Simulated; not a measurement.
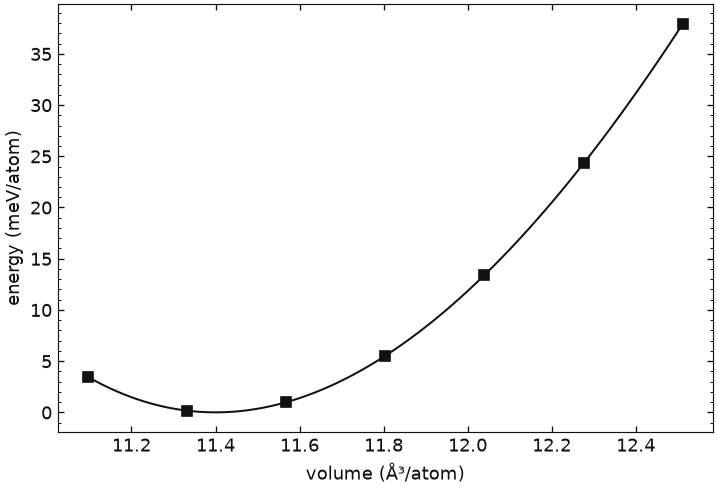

Plotted: energy against volume for MgO, space group P6_3mc (No. 186).

The given structure:
```
Mg O
1.0
     3.30779    0.00000    0.00000
    -1.65389    2.86463    0.00000
     0.00000    0.00000    4.98288
Mg O
2 2
Direct
  0.66667 0.33333 0.50216
  0.33333 0.66667 0.00216
  0.66667 0.33333 0.90244
  0.33333 0.66667 0.40244
```

Computed with an electronic-structure code: plane-wave DFT, no spin polarisation; energies at scaled volumes of the given cell, shape and fractions fixed, counted from the fit's minimum, third-order Birch-Murnaghan fit. Level: LDA.

```tsv
setting	value
k mesh	9×9×6
occupations	Fermi–Dirac
smearing width	0.05 eV
potentials	built-in PAW
wave cutoff	420 eV
density cutoff	1680 eV
```

This calculation gives: equilibrium volume 11.40 Å³/atom and bulk modulus 131 GPa.

Now the level changes from LDA to PBEsol. Predict the effect.

The equilibrium volume rises from 11.40 to 11.84 Å³/atom (+3.9 %) and the bulk modulus falls from 131 to 121 GPa (−7.6 %).

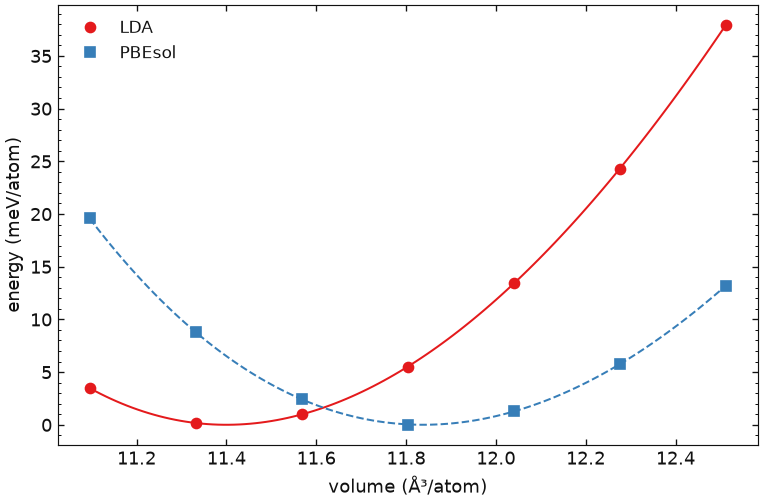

The two results together.

For both, limits of the calculation: the atomic fractions, and in a volume scan the shape, are frozen while scaling, which makes layered, chain and framework solids too stiff.

V0 and the bulk modulus come from third-order Birch–Murnaghan fits.

Wall times with 4 atoms in the input: LDA single point (7 runs), 2 to 3.5 s each; PBEsol single point (7 runs), 2 to 3.5 s each; LDA equation of state, 18 s; PBEsol equation of state, 20 s. They ran on one thread of Intel Xeon at 2.3 GHz. Each time covers all that its run computed. The hosts were shared with other jobs. The program was a development build.
